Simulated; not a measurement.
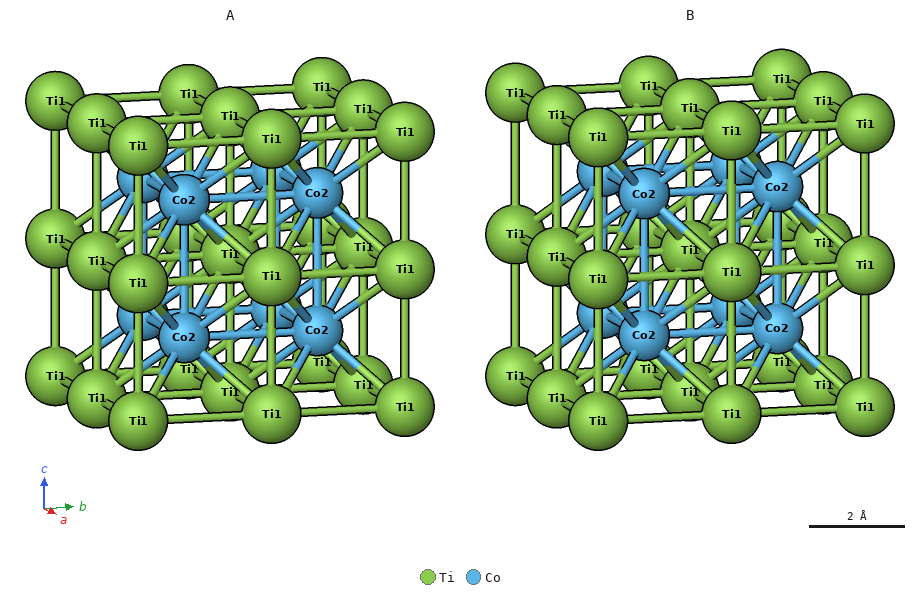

Two geometries of crystalline TiCo (set up in Pm-3m): one is the relaxed structure, the other was perturbed away from it. Style: ball-and-stick. Shown: the cell of the calculation, repeated 2 × 2 × 2 with one cell outlined, slightly off an axis.

Method: DFT PBEsol, scalar-relativistic, plane waves, PAW. Settings: plane-wave cutoff 420 eV; k-point mesh 18 × 18 × 18; occupations gaussian; smearing width 0.1 eV; collinear spin.

### Which one is perturbed?

Structure B is the perturbed one. Strain along c alone, +3.0 %, is applied. Symmetry leaves the atoms no freedom, so this is a single point. Energy change: +8.0 meV per atom. The pressure goes from 0.5 to −4.9 GPa. The principal stresses (compression positive) are −6.8 GPa along c and −3.9 GPa across it. All forces vanish by symmetry. The absolute magnetisation per cell goes from 0.85 to 0.89 μB (net moment 0.74 and 0.74 μB). Near-neighbour distances before and after: Ti–Ti 2.939 → 2.939 to 3.027 Å, Co–Co 2.939 → 2.939 to 3.027 Å, Co–Ti 2.545 → 2.571 Å. The space group (tolerance 0.01 Å) goes from Pm-3m (No. 221) to P4/mmm (No. 123).

Cost: of two of the runs behind this (PBEsol single point; inputs of 2 atoms), the shorter needed 12 s of wall time and the longer 59 s, on one thread of Intel Xeon 6975P-C (Granite Rapids) or Intel Xeon Platinum 8259CL (Skylake/Cascade Lake). The hosts were shared, so the times are rough. The program was a development build.
